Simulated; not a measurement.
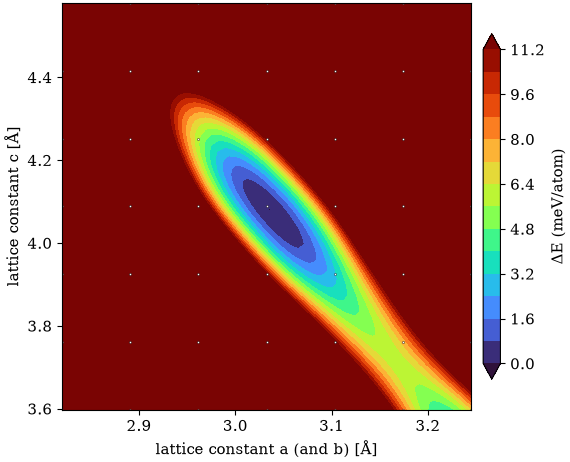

ZrTi (P4/mmm, No. 123; 2 atoms in the cell). The energy is mapped over the lattice constants a and c of the conventional cell. The first coordinate is: lattice constant a (and b); the second: lattice constant c. Nothing is relaxed (symmetry fixes all fractional coordinates). Grid: 7 × 7 points. Energies are in meV/atom, from the lowest grid point. Theory: DFT LDA, scalar-relativistic, plane waves, PAW. Settings: cutoff 520 eV, k-mesh 14×14×12 in the order of the run's cell vectors, gaussian smearing 0.15 eV, no spin polarisation.

Drawn: filled contours, dots at the grid points, one colour for all values above the top of the scale. Between grid points the surface is interpolated.

Where is the minimum, and how stiff is the well along each coordinate?

The interpolated minimum is at lattice constant a (and b) ≈ 3.032 Å, lattice constant c ≈ 4.088 Å. The curvatures there are about 12 eV/Å² and 1.7 eV/Å², with a cross term of about 3.8 eV/Å² (per cell of 2 atoms). Round the minimum the valley is strongly tilted: raising lattice constant a (and b) shifts the best value of lattice constant c downwards (coupling k₁₂/√(k₁₁k₂₂) about 0.8).

Cost: a run of the calculation behind this (2 atoms in its input) took 17 min (wall time) on one thread of Arm Neoverse N1. Command: `dft run input.yaml --threads 1 --pin off --max-ram 2048MiB --backend cpu --events-out ev --progress --plain --runs-dir out`. The host was shared, and the program was a development build.
